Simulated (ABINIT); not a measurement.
# SiO2 (P4_2/mnm) in ABINIT: reference runs

Aim: a first look at SiO2 with PBE, on the cell as given and on a disturbed one.

Everything below comes from runs of ABINIT 10.8.3 (patched build). Logs are shortened: lines on timing, memory, paths and dates and some standing lists are left out, and cuts for length are marked. The log counts tension as positive stress, the text compression.

### 1 The structure

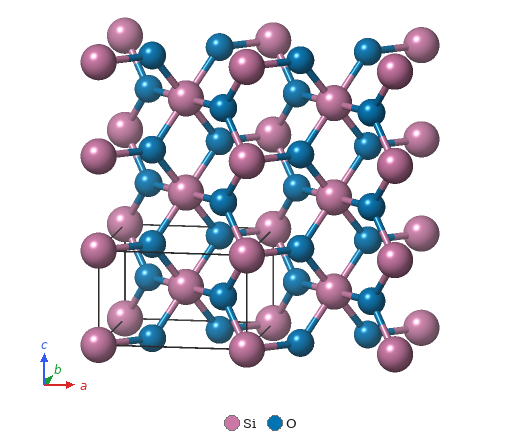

The structure, seen slightly off an axis (silicon pink, oxygen blue).

The cell comes from a database or a generator and needn't be the stable form of this composition.

### 2 Single point, PBE

File run.abi:

```
# Pseudopotentials
pp_dirpath "./"
pseudos "Si.GGA_PBE-JTH.xml, O.GGA_PBE-JTH.xml"

# Structure
acell 7.9995300493 7.9995300493 5.089967868
rprim
     1.0000000000     0.0000000000     0.0000000000
     0.0000000000     1.0000000000     0.0000000000
     0.0000000000     0.0000000000     1.0000000000
ntypat 2
znucl 14 8
natom 6
typat 1 1 2 2 2 2
xcart
     0.0000000000     0.0000000000     0.0000000000
     2.1165845000     2.1165845000     1.3467475000
     3.4154858428     0.8176831572     1.3467475000
     1.2989013428     1.2989013428     0.0000000000
     0.8176831572     3.4154858428     1.3467475000
     2.9342676572     2.9342676572     0.0000000000 Angstrom

# Plane-wave basis
ecut 625.861884 eV
pawecutdg 45.0
pawxcdev 0

# k points
kptopt 1
ngkpt 6 6 10
nshiftk 1
shiftk 0.0 0.0 0.0

# Exchange and correlation
ixc 11

# Bands and occupations
nband 20
occopt 3
tsmear 0.05 eV

# SCF cycle
nstep 100
tolvrs 1.0e-9

# Output
iomode 3
prtwf 0
prtden 0
prteig 0
prtebands 0
enunit 1
```

Potentials or basis: JTH PAW PBE v2.0.

Run with:

```bash
> abinit run.abi > log 2>&1
```

run.abo:

```text
.Version 10.8.3 of ABINIT
 Symmetries : space group P4_2/m n m (#136); Bravais tP (primitive tetrag.)
================================================================================
 Values of the parameters that define the memory need of the present run
     intxc =       0    ionmov =       0      iscf =      17    lmnmax =       8
     lnmax =       4     mgfft =      36  mpssoang =       2    mqgrid =    3001
     natom =       6  nloc_mem =       2    nspden =       1   nspinor =       1
    nsppol =       1      nsym =      16    n1xccc =       1    ntypat =       2
    occopt =       3   xclevel =       2
       mpw =        1748          nfft =       31104          nkpt =          60
 PAW method is used; the additional fine FFT grid is defined by:
   mgfftf=        50    nfftf =     80000
================================================================================
================================================================================

--------------------------------------------------------------------------------
------------- Echo of variables that govern the present computation ------------
--------------------------------------------------------------------------------
 -outvars: echo values of preprocessed input variables --------
            acell      7.9995300493E+00  7.9995300493E+00  5.0899678680E+00 Bohr
              amu      2.80855000E+01  1.59994000E+01
             ecut      2.30000000E+01 Hartree
           enunit           1
                       outvar_i_n : Printing only first  50 k-points.
              ixc          11
                       outvar_i_n : Printing only first  50 k-points.
         kptrlatt        6    0    0      0    6    0      0    0   10
          kptrlen      4.79971803E+01
            natom           6
            nband          20
            ngfft          36      36      24
          ngfftdg          50      50      32
             nkpt          60
            nstep         100
             nsym          16
           ntypat           2
                       prtocc : prtvol=0, do not print more k-points.
           occopt           3
        pawecutdg      4.50000000E+01 Hartree
         pawxcdev           0
           prtden           0
        prtebands           0
           prteig           0
            prtwf           0
          spgroup         136
           tolvrs      1.00000000E-09
           tsmear      1.83746611E-03 Hartree
            typat      1  1  2  2  2  2
           useylm           1
                       outvars : Printing only first  50 k-points.
           xangst      7.1212974482E-10  7.1212974482E-10  4.6329227232E-10
                       2.1165844993E+00  2.1165844993E+00  1.3467474995E+00
                       3.4154858414E+00  8.1768315720E-01  1.3467474995E+00
                       1.2989013428E+00  1.2989013428E+00  4.6329227232E-10
                       8.1768315720E-01  3.4154858414E+00  1.3467474995E+00
                       2.9342676558E+00  2.9342676558E+00  4.6329227232E-10
            xcart      1.3457301838E-09  1.3457301838E-09  8.7549551094E-10
                       3.9997650260E+00  3.9997650260E+00  2.5449839349E+00
                       6.4543328271E+00  1.5451972249E+00  2.5449839349E+00
                       2.4545678025E+00  2.4545678025E+00  8.7549551094E-10
                       1.5451972249E+00  6.4543328271E+00  2.5449839349E+00
                       5.5449622495E+00  5.5449622495E+00  8.7549551094E-10
             xred      1.6822615523E-10  1.6822615523E-10  1.7200413316E-10
                       5.0000000017E-01  5.0000000017E-01  5.0000000017E-01
                       8.0683900021E-01  1.9316100013E-01  5.0000000017E-01
                       3.0683900021E-01  3.0683900021E-01  1.7200413316E-10
                       1.9316100013E-01  8.0683900021E-01  5.0000000017E-01
                       6.9316100013E-01  6.9316100013E-01  1.7200413316E-10
            znucl       14.00000    8.00000

================================================================================

 chkinp: Checking input parameters for consistency.

================================================================================
== DATASET  1 ==================================================================

--- !DatasetInfo
iteration_state: {dtset: 1, }
dimensions: {natom: 6, nkpt: 60, mband: 20, nsppol: 1, nspinor: 1, nspden: 1, mpw: 1748, }
cutoff_energies: {ecut:  23.0, pawecutdg:  45.0, }
electrons: {nelect:   3.20000000E+01, charge:   0.00000000E+00, occopt:   3.00000000E+00, tsmear:   1.83746611E-03, }
meta: {optdriver: 0, ionmov: 0, optcell: 0, iscf: 17, paral_kgb: 0, }
...

 Exchange-correlation functional for the present dataset will be:
  GGA: Perdew-Burke-Ernzerhof functional - ixc=11
  J.P.Perdew, K.Burke, M.Ernzerhof, PRL 77, 3865 (1996)

 Real(R)+Recip(G) space primitive vectors, cartesian coordinates (Bohr,Bohr^-1):
 R(1)=  7.9995300  0.0000000  0.0000000  G(1)=  0.1250073  0.0000000  0.0000000
[... 111 lines left out ...]
================================================================================

 ----iterations are completed or convergence reached----

 Mean square residual over all n,k,spin=   26.607E-08; max=  76.818E-06
 reduced coordinates (array xred) for    6 atoms
       0.000000000168      0.000000000168      0.000000000172
       0.500000000168      0.500000000168      0.500000000172
       0.806839000209      0.193161000128      0.500000000172
       0.306839000209      0.306839000209      0.000000000172
       0.193161000128      0.806839000209      0.500000000172
       0.693161000128      0.693161000128      0.000000000172
 rms dE/dt=  4.9855E-03; max dE/dt=  7.4782E-03; dE/dt below (all hartree)
    1       0.000000000000      0.000000000000      0.000000000000
    2       0.000000000000      0.000000000000      0.000000000000
    3      -0.007478210007      0.007478210007      0.000000000000
    4      -0.007478210007     -0.007478210007      0.000000000000
    5       0.007478210007     -0.007478210007      0.000000000000
    6       0.007478210007      0.007478210007      0.000000000000

 cartesian coordinates (angstrom) at end:
    1      0.00000000071213     0.00000000071213     0.00000000046329
    2      2.11658449928787     2.11658449928787     1.34674749953671
    3      3.41548584137574     0.81768315720000     1.34674749953671
    4      1.29890134280000     1.29890134280000     0.00000000046329
    5      0.81768315720000     3.41548584137574     1.34674749953671
    6      2.93426765577574     2.93426765577574     0.00000000046329

 cartesian forces (hartree/bohr) at end:
    1     -0.00000000000000    -0.00000000000000    -0.00000000000000
    2     -0.00000000000000    -0.00000000000000    -0.00000000000000
    3      0.00093483116643    -0.00093483116643    -0.00000000000000
    4      0.00093483116643     0.00093483116643    -0.00000000000000
    5     -0.00093483116643     0.00093483116643    -0.00000000000000
    6     -0.00093483116643    -0.00093483116643    -0.00000000000000
 frms,max,avg= 6.2322078E-04 9.3483117E-04   0.000E+00  0.000E+00  0.000E+00 h/b

 cartesian forces (eV/Angstrom) at end:
    1     -0.00000000000000    -0.00000000000000    -0.00000000000000
    2     -0.00000000000000    -0.00000000000000    -0.00000000000000
    3      0.04807095135194    -0.04807095135194    -0.00000000000000
    4      0.04807095135194     0.04807095135194    -0.00000000000000
    5     -0.04807095135194     0.04807095135194    -0.00000000000000
    6     -0.04807095135194    -0.04807095135194    -0.00000000000000
 frms,max,avg= 3.2047301E-02 4.8070951E-02   0.000E+00  0.000E+00  0.000E+00 e/A
 length scales=  7.999530049300  7.999530049300  5.089967868000 bohr
              =  4.233168997151  4.233168997151  2.693494998147 angstroms
 Fermi (or HOMO) energy (eV) =   9.74620   Average Vxc (eV)= -12.06078
 Eigenvalues (   eV  ) for nkpt=  60  k points:
 kpt#   1, nband= 20, wtk=  0.00278, kpt=  0.0000  0.0000  0.0000 (reduced coord)
 -14.52899  -11.07043  -11.07043  -10.90191   -2.93716    1.45546    1.45546    1.76149
   2.45578    2.75302    4.67777    4.67777    5.17039    6.82773    6.82773    7.68495
  12.67038   14.30435   15.91611   15.91611
 prteigrs : prtvol=0 or 1, do not print more k-points.

--- !EnergyTerms
iteration_state     : {dtset: 1, }
comment             : Components of total free energy in Hartree
kinetic             :  3.46753692696095E+01
hartree             :  1.62771978159311E+01
xc                  : -1.69264742756732E+01
Ewald energy        : -6.31235862490513E+01
psp_core            :  2.73434259888499E+00
local_psp           : -5.42401120035395E+01
PAW spherical_terms :  7.76530176807498E+00
internal            : -7.28379610757634E+01
'-kT*entropy'       :  2.50589210949790E-15
total_energy        : -7.28379610757634E+01
total_energy_eV     : -1.98202189220233E+03
...

--- !EnergyTermsDC
iteration_state     : {dtset: 1, }
comment             : '"Double-counting" decomposition of free energy'
band_energy         : -7.86184199408764E-01
Ewald energy        : -6.31235862490513E+01
psp_core            :  2.73434259888499E+00
xc_dc               : -1.39750743849423E+01
PAW spherical_terms :  2.31255353545661E+00
internal            : -7.28379486990607E+01
'-kT*entropy'       :  2.50589210949790E-15
total_energy_dc     : -7.28379486990607E+01
total_energy_dc_eV  : -1.98202155541509E+03
...

--- !EnergyTermsWithPAWCore
iteration_state     : {dtset: 1, }
comment             : 'Components of total free energy, including PAW core contributions'
Total energy        : -8.81384703668233E+02
Total energy DC     : -8.81384691291530E+02
Total energy (eV)   : -2.39836996028158E+04
Total energy DC (eV): -2.39836992660285E+04
...

 Cartesian components of stress tensor (hartree/bohr^3)
  sigma(1 1)=  6.98508542E-05  sigma(3 2)=  0.00000000E+00
  sigma(2 2)=  6.98508542E-05  sigma(3 1)=  0.00000000E+00
  sigma(3 3)=  1.08786614E-04  sigma(2 1)=  0.00000000E+00

-Cartesian components of stress tensor (GPa)         [Pressure= -2.4369E+00 GPa]
- sigma(1 1)=  2.05508308E+00  sigma(3 2)=  0.00000000E+00
- sigma(2 2)=  2.05508308E+00  sigma(3 1)=  0.00000000E+00
- sigma(3 3)=  3.20061268E+00  sigma(2 1)=  0.00000000E+00

== END DATASET(S) ==============================================================
================================================================================

 -outvars: echo values of variables after computation  --------
            acell      7.9995300493E+00  7.9995300493E+00  5.0899678680E+00 Bohr
           etotal     -7.2837948699E+01
            fcart     -0.0000000000E+00 -0.0000000000E+00 -0.0000000000E+00
                      -0.0000000000E+00 -0.0000000000E+00 -0.0000000000E+00
                       9.3483116643E-04 -9.3483116643E-04 -0.0000000000E+00
                       9.3483116643E-04  9.3483116643E-04 -0.0000000000E+00
                      -9.3483116643E-04  9.3483116643E-04 -0.0000000000E+00
                      -9.3483116643E-04 -9.3483116643E-04 -0.0000000000E+00
           strten      6.9850854180E-05  6.9850854180E-05  1.0878661375E-04
                       0.0000000000E+00  0.0000000000E+00  0.0000000000E+00
           xangst      7.1212974482E-10  7.1212974482E-10  4.6329227232E-10
                       2.1165844993E+00  2.1165844993E+00  1.3467474995E+00
                       3.4154858414E+00  8.1768315720E-01  1.3467474995E+00
                       1.2989013428E+00  1.2989013428E+00  4.6329227232E-10
                       8.1768315720E-01  3.4154858414E+00  1.3467474995E+00
                       2.9342676558E+00  2.9342676558E+00  4.6329227232E-10
             xred      1.6822615523E-10  1.6822615523E-10  1.7200413316E-10
                       5.0000000017E-01  5.0000000017E-01  5.0000000017E-01
                       8.0683900021E-01  1.9316100013E-01  5.0000000017E-01
                       3.0683900021E-01  3.0683900021E-01  1.7200413316E-10
                       1.9316100013E-01  8.0683900021E-01  5.0000000017E-01
                       6.9316100013E-01  6.9316100013E-01  1.7200413316E-10
 Calculation completed.
```

Wall time 1.7 min (1 thread of Intel Xeon Platinum 8375C at 2.90GHz (Ice Lake), shared host); peak memory 0.14 GiB.

What came out:

| Property | Result |
| --- | --- |
| Free energy | -1982.0216 eV |
| Pressure | -2.4 GPa |
| Largest force | 0.068 eV/Å |
| Band gap on the k mesh | 4.99 eV, direct |
| Valence electrons inside the program's atomic spheres | Si 1.65; O 4.70 |

Forces on the atoms (eV/Å):
```
Si   0.000  0.000  0.000
Si   0.000  0.000  0.000
O    0.048 -0.048  0.000
O    0.048  0.048  0.000
O   -0.048  0.048  0.000
O   -0.048 -0.048  0.000
```

Stress tensor (GPa, compression positive):
```
-2.06  0.00  0.00
 0.00 -2.06  0.00
 0.00  0.00 -3.20
```

Levels at points of the mesh, in eV from the valence-band top:
| k point | band 14 | band 15 | band 16 | band 17 | band 18 | band 19 |
| --- | --- | --- | --- | --- | --- | --- |
| (0.00, 0.00, 0.00) | -0.86 | -0.86 | 0.00 | 4.99 | 6.62 | 8.23 |
| (0.50, 0.00, 0.00) | -2.60 | -1.04 | -1.04 | 7.27 | 7.27 | 8.84 |
| (0.50, 0.50, 0.00) | -2.55 | -2.16 | -2.16 | 7.01 | 7.01 | 9.73 |
| (0.00, 0.00, 0.50) | -2.88 | -2.56 | -2.56 | 8.59 | 8.59 | 12.21 |
| (0.50, 0.00, 0.50) | -2.19 | -1.67 | -1.67 | 8.43 | 8.43 | 9.41 |
| (0.50, 0.50, 0.50) | -1.72 | -1.47 | -1.47 | 6.77 | 6.77 | 10.68 |

A k mesh can miss the band edges.

(Part 1 of 2 ends here.)
